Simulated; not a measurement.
**SiO2: geometry relaxation (part 3 of 3)**

The same run, continued: SiO2 (24 atoms in the cell); DFT LDA, scalar-relativistic, plane waves, PAW, no spin polarisation; cutoff 420 eV, 4×4×4 k-mesh, Gaussian smearing of 0.02 eV. The structure derives from an entry of the Crystallography Open Database.

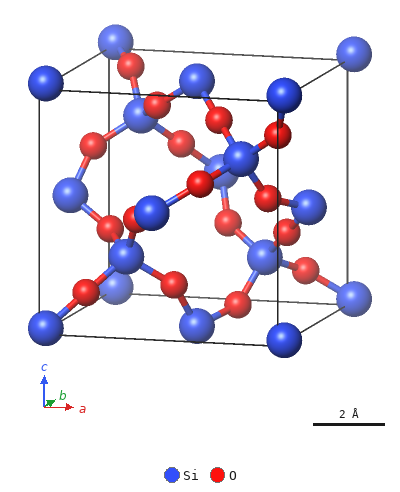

**Figure 1.** The geometry at step 5 of the log (ball-and-stick view of the cell of the calculation, seen slightly off an axis).

Trajectory as extended XYZ (Å, eV, eV/Å), 9 frames, from step=1 to step=9
```
24
Lattice="7.0980 0.0000 0.0000 0.0000 7.0980 0.0000 0.0000 0.0000 7.0980" Properties=species:S:1:pos:R:3:forces:R:3 step=1 energy=-13781.38423 pressure_GPa=-0.20
Si    1.9914    1.9914    1.9914   -0.0073  -0.0073  -0.0073
Si    1.5576    5.1067    5.5404    0.0073   0.0073  -0.0073
Si    5.5404    1.5576    5.1067   -0.0073   0.0073   0.0073
Si    5.1067    5.5404    1.5576    0.0073  -0.0073   0.0073
Si    7.2437    7.2437    7.2437    0.0009   0.0009   0.0009
Si    3.4033   -0.1457    3.6947   -0.0009  -0.0009   0.0009
Si    3.6947    3.4033   -0.1457    0.0009  -0.0009  -0.0009
Si   -0.1457    3.6947    3.4033   -0.0009   0.0009  -0.0009
O     1.0676    1.0676    1.0676    0.0032   0.0032   0.0032
O     2.4814    6.0304    4.6166   -0.0032  -0.0032   0.0032
O     4.6166    2.4814    6.0304    0.0032  -0.0032  -0.0032
O     6.0304    4.6166    2.4814   -0.0032   0.0032  -0.0032
O     4.5384    4.6915    0.3174   -0.0035   0.0005  -0.0064
O     6.1086    2.4066    3.8664    0.0035  -0.0005  -0.0064
O     0.9894    5.9556    6.7806   -0.0035  -0.0005   0.0064
O     2.5596    1.1425    3.2316    0.0035   0.0005   0.0064
O     0.3174    4.5384    4.6915   -0.0064  -0.0035   0.0005
O     3.8664    6.1086    2.4066   -0.0064   0.0035  -0.0005
O     6.7806    0.9894    5.9556    0.0064  -0.0035  -0.0005
O     3.2316    2.5596    1.1425    0.0064   0.0035   0.0005
O     4.6915    0.3174    4.5384    0.0005  -0.0064  -0.0035
O     2.4066    3.8664    6.1086   -0.0005  -0.0064   0.0035
O     5.9556    6.7806    0.9894   -0.0005   0.0064  -0.0035
O     1.1425    3.2316    2.5596    0.0005   0.0064   0.0035
24
Lattice="7.0950 0.0000 0.0000 0.0000 7.0950 0.0000 0.0000 0.0000 7.0950" Properties=species:S:1:pos:R:3:forces:R:3 step=2 energy=-13781.38685 pressure_GPa=-0.09
Si    1.9916    1.9916    1.9916   -0.0066  -0.0066  -0.0066
Si    1.5559    5.1034    5.5391    0.0066   0.0066  -0.0066
Si    5.5391    1.5559    5.1034   -0.0066   0.0066   0.0066
Si    5.1034    5.5391    1.5559    0.0066  -0.0066   0.0066
Si    7.2413    7.2413    7.2413    0.0007   0.0007   0.0007
Si    3.4012   -0.1463    3.6938   -0.0007  -0.0007   0.0007
Si    3.6938    3.4012   -0.1463    0.0007  -0.0007  -0.0007
Si   -0.1463    3.6938    3.4012   -0.0007   0.0007  -0.0007
O     1.0680    1.0680    1.0680   -0.0009  -0.0009  -0.0009
O     2.4795    6.0269    4.6155    0.0009   0.0009  -0.0009
O     4.6155    2.4795    6.0269   -0.0009   0.0009   0.0009
O     6.0269    4.6155    2.4795    0.0009  -0.0009   0.0009
O     4.5363    4.6902    0.3154    0.0004   0.0066  -0.0110
O     6.1061    2.4047    3.8629   -0.0004  -0.0066  -0.0110
O     0.9888    5.9522    6.7796    0.0004  -0.0066   0.0110
O     2.5586    1.1428    3.2321   -0.0004   0.0066   0.0110
O     0.3154    4.5363    4.6902   -0.0110   0.0004   0.0066
O     3.8629    6.1061    2.4047   -0.0110  -0.0004  -0.0066
O     6.7796    0.9888    5.9522    0.0110   0.0004  -0.0066
O     3.2321    2.5586    1.1428    0.0110  -0.0004   0.0066
O     4.6902    0.3154    4.5363    0.0066  -0.0110   0.0004
O     2.4047    3.8629    6.1061   -0.0066  -0.0110  -0.0004
O     5.9522    6.7796    0.9888   -0.0066   0.0110   0.0004
O     1.1428    3.2321    2.5586    0.0066   0.0110  -0.0004
24
Lattice="7.0840 0.0000 0.0000 0.0000 7.0840 0.0000 0.0000 0.0000 7.0840" Properties=species:S:1:pos:R:3:forces:R:3 step=3 energy=-13781.39564 pressure_GPa=0.14
Si    1.9934    1.9934    1.9934   -0.0091  -0.0091  -0.0091
Si    1.5485    5.0905    5.5354    0.0091   0.0091  -0.0091
Si    5.5354    1.5485    5.0905   -0.0091   0.0091   0.0091
Si    5.0905    5.5354    1.5485    0.0091  -0.0091   0.0091
Si    7.2328    7.2328    7.2328   -0.0041  -0.0041  -0.0041
Si    3.3931   -0.1488    3.6908    0.0041   0.0041  -0.0041
Si    3.6908    3.3931   -0.1488   -0.0041   0.0041   0.0041
Si   -0.1488    3.6908    3.3931    0.0041  -0.0041   0.0041
O     1.0701    1.0701    1.0701   -0.0071  -0.0071  -0.0071
O     2.4718    6.0138    4.6121    0.0071   0.0071  -0.0071
O     4.6121    2.4718    6.0138   -0.0071   0.0071   0.0071
O     6.0138    4.6121    2.4718    0.0071  -0.0071   0.0071
O     4.5287    4.6872    0.3058    0.0086   0.0181  -0.0212
O     6.0972    2.3968    3.8478   -0.0086  -0.0181  -0.0212
O     0.9867    5.9387    6.7782    0.0086  -0.0181   0.0212
O     2.5552    1.1452    3.2362   -0.0086   0.0181   0.0212
O     0.3058    4.5287    4.6872   -0.0212   0.0086   0.0181
O     3.8478    6.0972    2.3968   -0.0212  -0.0086  -0.0181
O     6.7782    0.9867    5.9387    0.0212   0.0086  -0.0181
O     3.2362    2.5552    1.1452    0.0212  -0.0086   0.0181
O     4.6872    0.3058    4.5287    0.0181  -0.0212   0.0086
O     2.3968    3.8478    6.0972   -0.0181  -0.0212  -0.0086
O     5.9387    6.7782    0.9867   -0.0181   0.0212   0.0086
O     1.1452    3.2362    2.5552    0.0181   0.0212  -0.0086
24
Lattice="7.0676 0.0000 0.0000 0.0000 7.0676 0.0000 0.0000 0.0000 7.0676" Properties=species:S:1:pos:R:3:forces:R:3 step=4 energy=-13781.40856 pressure_GPa=0.01
Si    1.9965    1.9965    1.9965    0.0103   0.0103   0.0103
Si    1.5373    5.0712    5.5303   -0.0103  -0.0103   0.0103
Si    5.5303    1.5373    5.0712    0.0103  -0.0103  -0.0103
Si    5.0712    5.5303    1.5373   -0.0103   0.0103  -0.0103
Si    7.2189    7.2189    7.2189    0.0096   0.0096   0.0096
Si    3.3825   -0.1513    3.6851   -0.0096  -0.0096   0.0096
Si    3.6851    3.3825   -0.1513    0.0096  -0.0096  -0.0096
Si   -0.1513    3.6851    3.3825   -0.0096   0.0096  -0.0096
O     1.0731    1.0731    1.0731   -0.0034  -0.0034  -0.0034
O     2.4607    5.9946    4.6069    0.0034   0.0034  -0.0034
O     4.6069    2.4607    5.9946   -0.0034   0.0034   0.0034
O     5.9946    4.6069    2.4607    0.0034  -0.0034   0.0034
O     4.5180    4.6873    0.2855    0.0007   0.0009   0.0034
O     6.0835    2.3803    3.8193   -0.0007  -0.0009   0.0034
O     0.9841    5.9141    6.7821    0.0007  -0.0009  -0.0034
O     2.5497    1.1535    3.2483   -0.0007   0.0009  -0.0034
O     0.2855    4.5180    4.6873    0.0034   0.0007   0.0009
O     3.8193    6.0835    2.3803    0.0034  -0.0007  -0.0009
O     6.7821    0.9841    5.9141   -0.0034   0.0007  -0.0009
O     3.2483    2.5497    1.1535   -0.0034  -0.0007   0.0009
O     4.6873    0.2855    4.5180    0.0009   0.0034   0.0007
O     2.3803    3.8193    6.0835   -0.0009   0.0034  -0.0007
O     5.9141    6.7821    0.9841   -0.0009  -0.0034   0.0007
O     1.1535    3.2483    2.5497    0.0009  -0.0034  -0.0007
24
Lattice="7.0655 0.0000 0.0000 0.0000 7.0655 0.0000 0.0000 0.0000 7.0655" Properties=species:S:1:pos:R:3:forces:R:3 step=5 energy=-13781.41007 pressure_GPa=0.00
Si    1.9977    1.9977    1.9977    0.0002   0.0002   0.0002
Si    1.5350    5.0678    5.5305   -0.0002  -0.0002   0.0002
Si    5.5305    1.5350    5.0678    0.0002  -0.0002  -0.0002
Si    5.0678    5.5305    1.5350   -0.0002   0.0002  -0.0002
Si    7.2180    7.2180    7.2180    0.0003   0.0003   0.0003
Si    3.3803   -0.1525    3.6852   -0.0003  -0.0003   0.0003
Si    3.6852    3.3803   -0.1525    0.0003  -0.0003  -0.0003
Si   -0.1525    3.6852    3.3803   -0.0003   0.0003  -0.0003
O     1.0741    1.0741    1.0741   -0.0004  -0.0004  -0.0004
O     2.4587    5.9914    4.6068    0.0004   0.0004  -0.0004
O     4.6068    2.4587    5.9914   -0.0004   0.0004   0.0004
O     5.9914    4.6068    2.4587    0.0004  -0.0004   0.0004
O     4.5164    4.6869    0.2829   -0.0002  -0.0001  -0.0005
O     6.0819    2.3786    3.8156    0.0002   0.0001  -0.0005
O     0.9836    5.9113    6.7827   -0.0002   0.0001   0.0005
O     2.5491    1.1542    3.2499    0.0002  -0.0001   0.0005
O     0.2829    4.5164    4.6869   -0.0005  -0.0002  -0.0001
O     3.8156    6.0819    2.3786   -0.0005   0.0002   0.0001
O     6.7827    0.9836    5.9113    0.0005  -0.0002   0.0001
O     3.2499    2.5491    1.1542    0.0005   0.0002  -0.0001
O     4.6869    0.2829    4.5164   -0.0001  -0.0005  -0.0002
O     2.3786    3.8156    6.0819    0.0001  -0.0005   0.0002
O     5.9113    6.7827    0.9836    0.0001   0.0005  -0.0002
O     1.1542    3.2499    2.5491   -0.0001   0.0005   0.0002
24
Lattice="7.0655 0.0000 0.0000 0.0000 7.0655 0.0000 0.0000 0.0000 7.0655" Properties=species:S:1:pos:R:3:forces:R:3 step=6 energy=-13781.39084 pressure_GPa=-0.10
Si    1.9977    1.9977    1.9977    0.0002   0.0002   0.0002
Si    1.5350    5.0678    5.5305   -0.0002  -0.0002   0.0002
Si    5.5305    1.5350    5.0678    0.0002  -0.0002  -0.0002
Si    5.0678    5.5305    1.5350   -0.0002   0.0002  -0.0002
Si    7.2180    7.2180    7.2180    0.0003   0.0003   0.0003
Si    3.3803   -0.1525    3.6852   -0.0003  -0.0003   0.0003
Si    3.6852    3.3803   -0.1525    0.0003  -0.0003  -0.0003
Si   -0.1525    3.6852    3.3803   -0.0003   0.0003  -0.0003
O     1.0741    1.0741    1.0741   -0.0004  -0.0004  -0.0004
O     2.4587    5.9914    4.6068    0.0004   0.0004  -0.0004
O     4.6068    2.4587    5.9914   -0.0004   0.0004   0.0004
O     5.9914    4.6068    2.4587    0.0004  -0.0004   0.0004
O     4.5164    4.6869    0.2829   -0.0002  -0.0001  -0.0004
O     6.0819    2.3786    3.8156    0.0002   0.0001  -0.0004
O     0.9836    5.9113    6.7827   -0.0002   0.0001   0.0004
O     2.5491    1.1542    3.2499    0.0002  -0.0001   0.0004
O     0.2829    4.5164    4.6869   -0.0004  -0.0002  -0.0001
O     3.8156    6.0819    2.3786   -0.0004   0.0002   0.0001
O     6.7827    0.9836    5.9113    0.0004  -0.0002   0.0001
O     3.2499    2.5491    1.1542    0.0004   0.0002  -0.0001
O     4.6869    0.2829    4.5164   -0.0001  -0.0004  -0.0002
O     2.3786    3.8156    6.0819    0.0001  -0.0004   0.0002
O     5.9113    6.7827    0.9836    0.0001   0.0004  -0.0002
O     1.1542    3.2499    2.5491   -0.0001   0.0004   0.0002
24
Lattice="7.0553 0.0000 0.0000 0.0000 7.0553 0.0000 0.0000 0.0000 7.0553" Properties=species:S:1:pos:R:3:forces:R:3 step=7 energy=-13781.39818 pressure_GPa=-0.01
Si    1.9995    1.9995    1.9995   -0.0006  -0.0006  -0.0006
Si    1.5282    5.0559    5.5271    0.0006   0.0006  -0.0006
Si    5.5271    1.5282    5.0559   -0.0006   0.0006   0.0006
Si    5.0559    5.5271    1.5282    0.0006  -0.0006   0.0006
Si    7.2098    7.2098    7.2098    0.0008   0.0008   0.0008
Si    3.3733   -0.1544    3.6821   -0.0008  -0.0008   0.0008
Si    3.6821    3.3733   -0.1544    0.0008  -0.0008  -0.0008
Si   -0.1544    3.6821    3.3733   -0.0008   0.0008  -0.0008
O     1.0758    1.0758    1.0758    0.0005   0.0005   0.0005
O     2.4518    5.9795    4.6035   -0.0005  -0.0005   0.0005
O     4.6035    2.4518    5.9795    0.0005  -0.0005  -0.0005
O     5.9795    4.6035    2.4518   -0.0005   0.0005  -0.0005
O     4.5094    4.6851    0.2728   -0.0002  -0.0001  -0.0016
O     6.0736    2.3702    3.8005    0.0002   0.0001  -0.0016
O     0.9818    5.8979    6.7825   -0.0002   0.0001   0.0016
O     2.5459    1.1574    3.2549    0.0002  -0.0001   0.0016
O     0.2728    4.5094    4.6851   -0.0016  -0.0002  -0.0001
O     3.8005    6.0736    2.3702   -0.0016   0.0002   0.0001
O     6.7825    0.9818    5.8979    0.0016  -0.0002   0.0001
O     3.2549    2.5459    1.1574    0.0016   0.0002  -0.0001
O     4.6851    0.2728    4.5094   -0.0001  -0.0016  -0.0002
O     2.3702    3.8005    6.0736    0.0001  -0.0016   0.0002
O     5.8979    6.7825    0.9818    0.0001   0.0016  -0.0002
O     1.1574    3.2549    2.5459   -0.0001   0.0016   0.0002
24
Lattice="7.0503 0.0000 0.0000 0.0000 7.0503 0.0000 0.0000 0.0000 7.0503" Properties=species:S:1:pos:R:3:forces:R:3 step=8 energy=-13781.40154 pressure_GPa=-0.01
Si    2.0006    2.0006    2.0006    0.0024   0.0024   0.0024
Si    1.5246    5.0497    5.5257   -0.0024  -0.0024   0.0024
Si    5.5257    1.5246    5.0497    0.0024  -0.0024  -0.0024
Si    5.0497    5.5257    1.5246   -0.0024   0.0024  -0.0024
Si    7.2059    7.2059    7.2059    0.0005   0.0005   0.0005
Si    3.3696   -0.1556    3.6807   -0.0005  -0.0005   0.0005
Si    3.6807    3.3696   -0.1556    0.0005  -0.0005  -0.0005
Si   -0.1556    3.6807    3.3696   -0.0005   0.0005  -0.0005
O     1.0770    1.0770    1.0770   -0.0026  -0.0026  -0.0026
O     2.4482    5.9733    4.6021    0.0026   0.0026  -0.0026
O     4.6021    2.4482    5.9733   -0.0026   0.0026   0.0026
O     5.9733    4.6021    2.4482    0.0026  -0.0026   0.0026
O     4.5060    4.6843    0.2673    0.0004   0.0011   0.0018
O     6.0695    2.3660    3.7925   -0.0004  -0.0011   0.0018
O     0.9808    5.8911    6.7830    0.0004  -0.0011  -0.0018
O     2.5443    1.1592    3.2578   -0.0004   0.0011  -0.0018
O     0.2673    4.5060    4.6843    0.0018   0.0004   0.0011
O     3.7925    6.0695    2.3660    0.0018  -0.0004  -0.0011
O     6.7830    0.9808    5.8911   -0.0018   0.0004  -0.0011
O     3.2578    2.5443    1.1592   -0.0018  -0.0004   0.0011
O     4.6843    0.2673    4.5060    0.0011   0.0018   0.0004
O     2.3660    3.7925    6.0695   -0.0011   0.0018  -0.0004
O     5.8911    6.7830    0.9808   -0.0011  -0.0018   0.0004
O     1.1592    3.2578    2.5443    0.0011  -0.0018  -0.0004
24
Lattice="7.0503 0.0000 0.0000 0.0000 7.0503 0.0000 0.0000 0.0000 7.0503" Properties=species:S:1:pos:R:3:forces:R:3 step=9 energy=-13781.39008 pressure_GPa=-0.04
Si    2.0006    2.0006    2.0006    0.0024   0.0024   0.0024
Si    1.5246    5.0497    5.5257   -0.0024  -0.0024   0.0024
Si    5.5257    1.5246    5.0497    0.0024  -0.0024  -0.0024
Si    5.0497    5.5257    1.5246   -0.0024   0.0024  -0.0024
Si    7.2059    7.2059    7.2059    0.0004   0.0004   0.0004
Si    3.3696   -0.1556    3.6807   -0.0004  -0.0004   0.0004
Si    3.6807    3.3696   -0.1556    0.0004  -0.0004  -0.0004
Si   -0.1556    3.6807    3.3696   -0.0004   0.0004  -0.0004
O     1.0770    1.0770    1.0770   -0.0026  -0.0026  -0.0026
O     2.4482    5.9733    4.6021    0.0026   0.0026  -0.0026
O     4.6021    2.4482    5.9733   -0.0026   0.0026   0.0026
O     5.9733    4.6021    2.4482    0.0026  -0.0026   0.0026
O     4.5060    4.6843    0.2673    0.0004   0.0011   0.0018
O     6.0695    2.3660    3.7925   -0.0004  -0.0011   0.0018
O     0.9808    5.8911    6.7830    0.0004  -0.0011  -0.0018
O     2.5443    1.1592    3.2578   -0.0004   0.0011  -0.0018
O     0.2673    4.5060    4.6843    0.0018   0.0004   0.0011
O     3.7925    6.0695    2.3660    0.0018  -0.0004  -0.0011
O     6.7830    0.9808    5.8911   -0.0018   0.0004  -0.0011
O     3.2578    2.5443    1.1592   -0.0018  -0.0004   0.0011
O     4.6843    0.2673    4.5060    0.0011   0.0018   0.0004
O     2.3660    3.7925    6.0695   -0.0011   0.0018  -0.0004
O     5.8911    6.7830    0.9808   -0.0011  -0.0018   0.0004
O     1.1592    3.2578    2.5443    0.0011  -0.0018  -0.0004
```

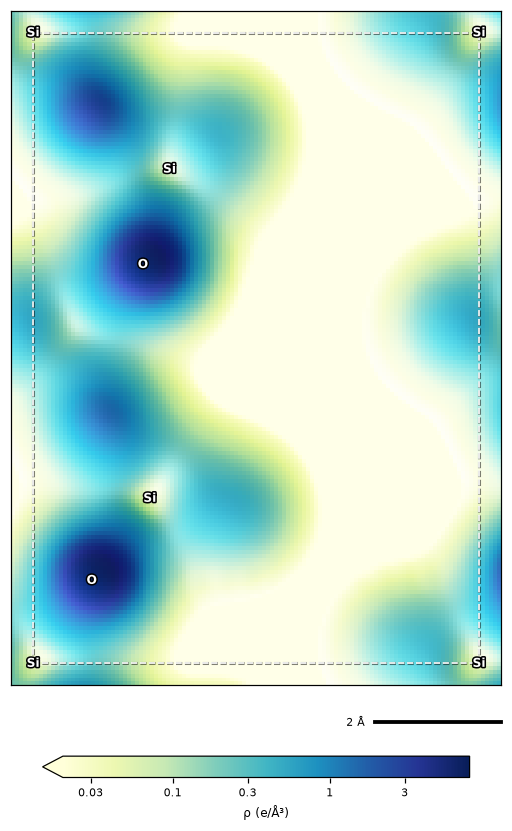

**Figure 2.** Valence pseudo-density on the (101) plane of the conventional cell. The section cuts through Si and O sites. Si–O (1.60 Å): the density is about 1.3 e/Å³ at the midpoint. The density dies away to nearly zero in the voids. The plotted fields are those of the smooth pseudo-waves, so they aren't physical inside the PAW spheres.

This output came from the following input.

Input file
```yaml
crystal:
  lattice:
    - [7.0980307798, 0.0, 0.0]
    - [0.0, 7.0980307798, 0.0]
    - [0.0, 0.0, 7.0980307798]
  atoms:
    - { symbol: Si, position: [0.2805528303, 0.2805528303, 0.2805528303] }
    - { symbol: Si, position: [0.2194471697, 0.7194471697, 0.7805528303] }
    - { symbol: Si, position: [0.7805528303, 0.2194471697, 0.7194471697] }
    - { symbol: Si, position: [0.7194471697, 0.7805528303, 0.2194471697] }
    - { symbol: Si, position: [1.0205270827, 1.0205270827, 1.0205270827] }
    - { symbol: Si, position: [0.4794729173, -0.0205270827, 0.5205270827] }
    - { symbol: Si, position: [0.5205270827, 0.4794729173, -0.0205270827] }
    - { symbol: Si, position: [-0.0205270827, 0.5205270827, 0.4794729173] }
    - { symbol: O, position: [0.1504093566, 0.1504093566, 0.1504093566] }
    - { symbol: O, position: [0.3495906434, 0.8495906434, 0.6504093566] }
    - { symbol: O, position: [0.6504093566, 0.3495906434, 0.8495906434] }
    - { symbol: O, position: [0.8495906434, 0.6504093566, 0.3495906434] }
    - { symbol: O, position: [0.6393942215, 0.660953413, 0.0447183027] }
    - { symbol: O, position: [0.8606057785, 0.339046587, 0.5447183027] }
    - { symbol: O, position: [0.1393942215, 0.839046587, 0.9552816973] }
    - { symbol: O, position: [0.3606057785, 0.160953413, 0.4552816973] }
    - { symbol: O, position: [0.0447183027, 0.6393942215, 0.660953413] }
    - { symbol: O, position: [0.5447183027, 0.8606057785, 0.339046587] }
    - { symbol: O, position: [0.9552816973, 0.1393942215, 0.839046587] }
    - { symbol: O, position: [0.4552816973, 0.3606057785, 0.160953413] }
    - { symbol: O, position: [0.660953413, 0.0447183027, 0.6393942215] }
    - { symbol: O, position: [0.339046587, 0.5447183027, 0.8606057785] }
    - { symbol: O, position: [0.839046587, 0.9552816973, 0.1393942215] }
    - { symbol: O, position: [0.160953413, 0.4552816973, 0.3606057785] }
basis:
  ecutwfc: 420
kpoints:
  mp_grid: { grid: [4, 4, 4] }
hamiltonian:
  xc: lda
scf:
  occupations: { method: gaussian, width: 0.02 }
output:
  forces: true
  stress: true
  eigenvalues: true
  write_density: true
  write_potential: true
  elf: true
  volumetric_format: npy
relax:
  adjacent_minimum: "off"
  f_tol: 0.005
  max_steps: 80
  cell: { stress_tol: 0.05 }
```

Run as:
```bash
dft run input.yaml --threads 4 --pin off --max-ram 10240MiB --backend cpu --events-out ev --progress --plain --runs-dir out
```

Key numbers

| quantity | value |
| --- | --- |
| outcome | converged |
| space group (tolerance 0.01 Å) | P2₁3 (198) |
| electrons treated | 128 |
| free energy | −13781.3901 eV |
| Fermi energy | 3.592 eV |
| gap on the k-point mesh | 5.64 eV |
| pressure | −0.04 GPa |
| final volume | 350.45 Å³ |
| largest force (length of the vector) at the end | 0.004 eV/Å |
| final cell | a = 7.050 Å, b = 7.050 Å, c = 7.050 Å, α = 90.00°, β = 90.00°, γ = 90.00° |
| hardware | 4 threads of Oxide Virtual Turin-like (Zen 5), 32 GiB of memory available, shared host |
| wall time | 50 s (CPU time 3 min) |
| peak memory | 1 GiB |
